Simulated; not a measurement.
## Electronic structure of SnI4 in real space

Input file:

```
crystal:
  lattice:
    - [12.26, 0.0, 0.0]
    - [0.0, 12.26, 0.0]
    - [0.0, 0.0, 12.26]
  atoms:
    - { symbol: Sn, position: [0.125, 0.125, 0.125] }
    - { symbol: Sn, position: [0.375, 0.875, 0.625] }
    - { symbol: Sn, position: [0.625, 0.375, 0.875] }
    - { symbol: Sn, position: [0.875, 0.625, 0.375] }
    - { symbol: Sn, position: [0.875, 0.875, 0.875] }
    - { symbol: Sn, position: [0.625, 0.125, 0.375] }
    - { symbol: Sn, position: [0.375, 0.625, 0.125] }
    - { symbol: Sn, position: [0.125, 0.375, 0.625] }
    - { symbol: I, position: [0.252, 0.252, 0.252] }
    - { symbol: I, position: [0.248, 0.748, 0.752] }
    - { symbol: I, position: [0.752, 0.248, 0.748] }
    - { symbol: I, position: [0.748, 0.752, 0.248] }
    - { symbol: I, position: [0.748, 0.748, 0.748] }
    - { symbol: I, position: [0.752, 0.252, 0.248] }
    - { symbol: I, position: [0.248, 0.752, 0.252] }
    - { symbol: I, position: [0.252, 0.248, 0.752] }
    - { symbol: I, position: [0.998, 0.998, 0.252] }
    - { symbol: I, position: [0.502, 0.002, 0.752] }
    - { symbol: I, position: [0.498, 0.502, 0.748] }
    - { symbol: I, position: [0.002, 0.498, 0.248] }
    - { symbol: I, position: [0.252, 0.998, 0.998] }
    - { symbol: I, position: [0.752, 0.502, 0.002] }
    - { symbol: I, position: [0.748, 0.498, 0.502] }
    - { symbol: I, position: [0.248, 0.002, 0.498] }
    - { symbol: I, position: [0.998, 0.252, 0.998] }
    - { symbol: I, position: [0.002, 0.752, 0.502] }
    - { symbol: I, position: [0.502, 0.748, 0.498] }
    - { symbol: I, position: [0.498, 0.248, 0.002] }
    - { symbol: I, position: [0.002, 0.002, 0.748] }
    - { symbol: I, position: [0.498, 0.998, 0.248] }
    - { symbol: I, position: [0.502, 0.498, 0.252] }
    - { symbol: I, position: [0.998, 0.502, 0.752] }
    - { symbol: I, position: [0.748, 0.002, 0.002] }
    - { symbol: I, position: [0.248, 0.498, 0.998] }
    - { symbol: I, position: [0.252, 0.502, 0.498] }
    - { symbol: I, position: [0.752, 0.998, 0.502] }
    - { symbol: I, position: [0.002, 0.748, 0.002] }
    - { symbol: I, position: [0.998, 0.248, 0.498] }
    - { symbol: I, position: [0.498, 0.252, 0.502] }
    - { symbol: I, position: [0.502, 0.752, 0.998] }
kpoints:
  mp_grid: { grid: [3, 3, 3] }
scf:
  occupations: { method: fermi_dirac, width: 0.02 }
hamiltonian:
  xc: pbe
  pseudopotentials: { kind: paw }
output:
  forces: true
  stress: true
  populations: true
  efg:
    quadrupole_moments_barn: { Sn: -0.132, I: -0.68822 }
    contact_densities: true
  write_density: true
  write_potential: true
  elf: true
  volumetric_format: npy
relax:
  f_tol: 0.02
  max_steps: 60
```

Launched as:

```sh
dft run input.yaml --threads 4 --pin off --max-ram 10240MiB --backend cpu --events-out ev --progress --plain --runs-dir out
```

Below, planes, directions and counts refer to the conventional cell (a = 12.26 Å, b = 12.26 Å, c = 12.26 Å, α = 90.00°, β = 90.00°, γ = 90.00°).

The fields are those of the relaxed geometry.

Space group Pa-3.

The calculation used an electronic-structure code, DFT, PBE, plane-wave PAW, default files, scalar-relativistic.

Core electrons are frozen (PAW), and the valence fields are smoothed inside the atomic spheres.

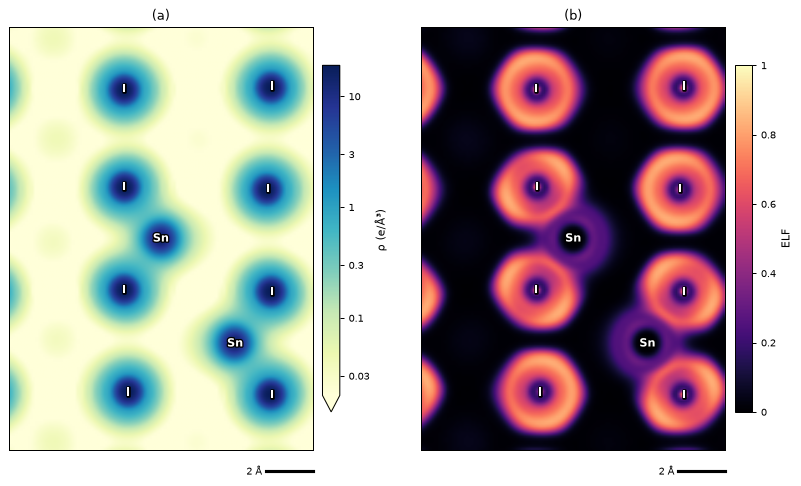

Figure 1. (a) valence charge density (pseudo); (b) ELF on the (101) plane of the conventional cell.

### What does the map show?

- The section cuts through Sn and I sites.
- Sn–I (2.70 Å): ρ at the midpoint is about 0.47 e/Å³; the ELF peaks at about 0.65 in the valence shell of I, 1.3 Å from its nucleus, and is about 0.65 at the midpoint.
- The density dies away to nearly zero in the voids.
- The ELF also peaks beside I, away from the bonds: lone-pair regions.

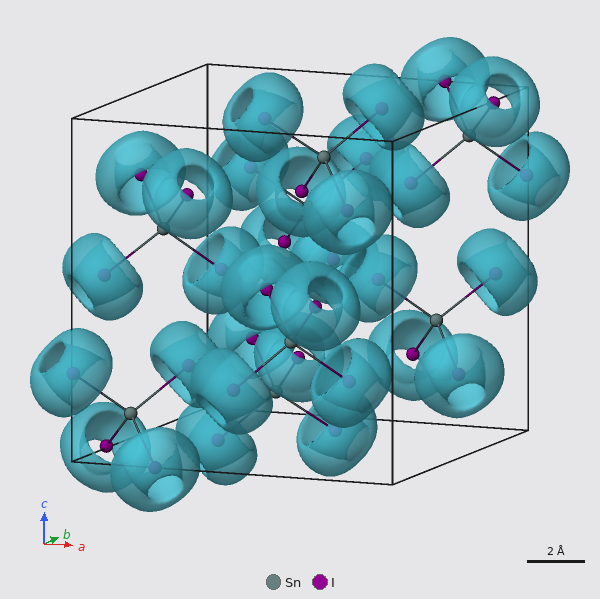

Figure 2. Isosurface of the electron localisation function at 0.7 (cyan), seen slightly off an axis. Core shells and regions of very low density are left out. Sticks mark near contacts.

### What do the ELF domains correspond to?

The ELF exceeds this value in 32 regions wrapped around I (the valence shell of each), counted in one cell of 40 atoms. Any copies at cell faces, edges or corners count once.

### Does the calculation make it a metal, or give it a gap?

It is gapped, with a Kohn–Sham gap of 1.8 eV on the k-point mesh, an upper bound to the gap of this method.

Run time: a run of the calculation behind this (40 atoms in its input) took 5.7 min on 4 threads of Intel Xeon Platinum 8259CL (Skylake/Cascade Lake), with a peak memory of 7.6 GiB. The host was shared, and the program was a development build.
